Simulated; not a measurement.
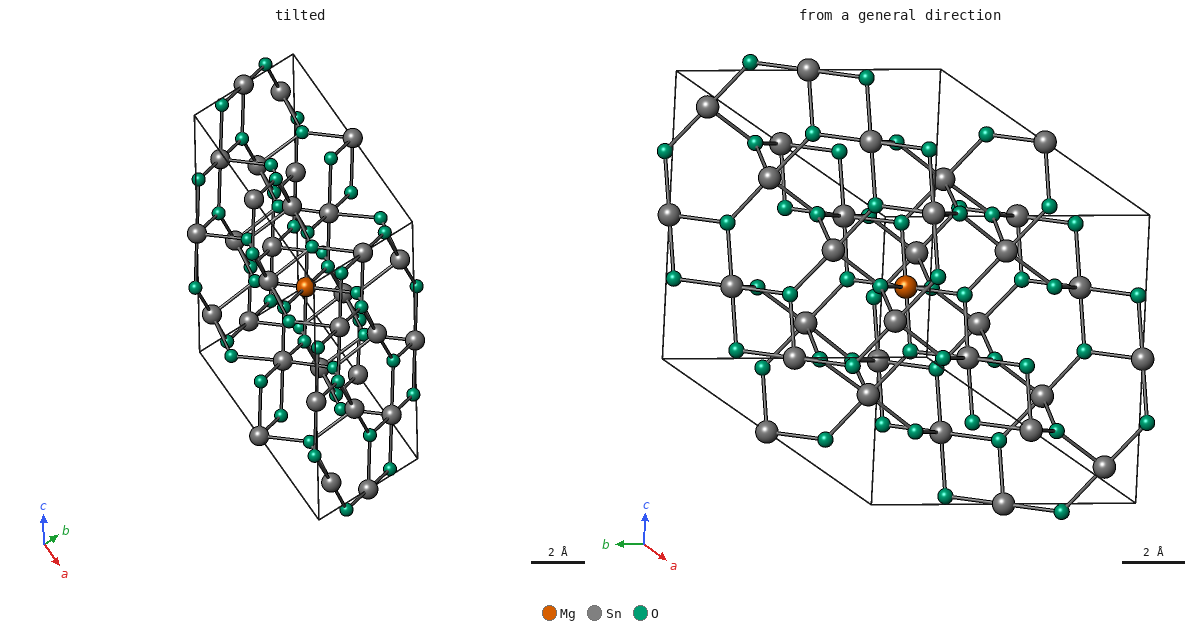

The image is a ball-and-stick drawing of a crystal, viewed slightly off an axis and from a general direction. Thin lines show the supercell, with boundary atoms drawn in all their periodic places. The host is SnO2, in a cell of 48 sites, and the cell carries a charge of -1.

Which defect is modelled here, and what are its neighbours?

Magnesium on a tin site (a substitutional impurity). It is bonded to six O in a distorted octahedral arrangement at about 2.1 Å.

All computed values are from DFT PBE, scalar-relativistic, plane waves, PAW. Settings: 420 eV cutoff, a 2×2×2 k-point grid, Gaussian smearing of 0.01 eV, collinear spins.

Does the defect leave unpaired spin?

Yes, a net moment of 1.0 μB per cell in this solution.

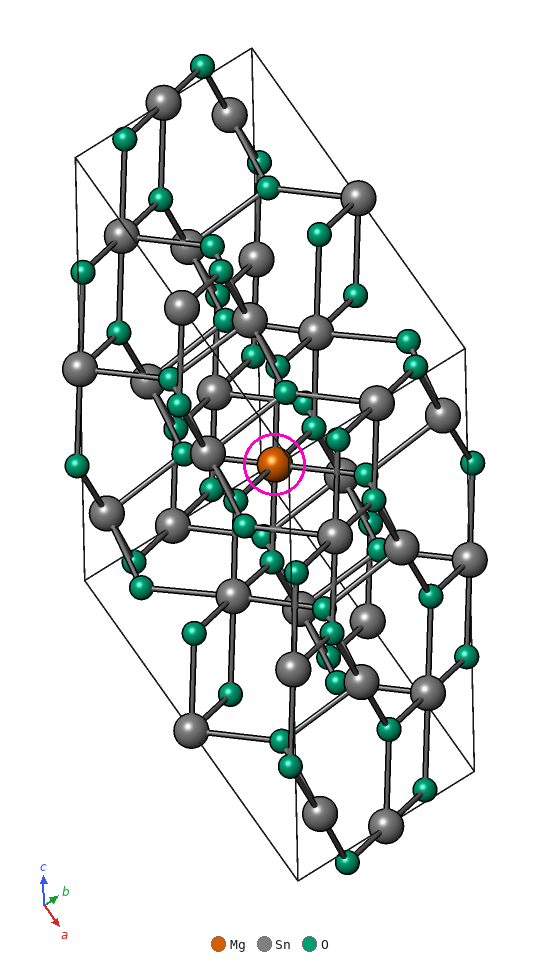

The same cell with a ring at the defect's site.

The atoms were relaxed in the host's cell with DFT PBE, scalar-relativistic, plane waves, PAW.

The PBE relaxation behind this (48 atoms in its input) needed 3.1 min of wall time on 4 threads of Arm Neoverse V1, with a peak memory of 3.2 GiB. The machine was shared with other jobs. The program was a development build.
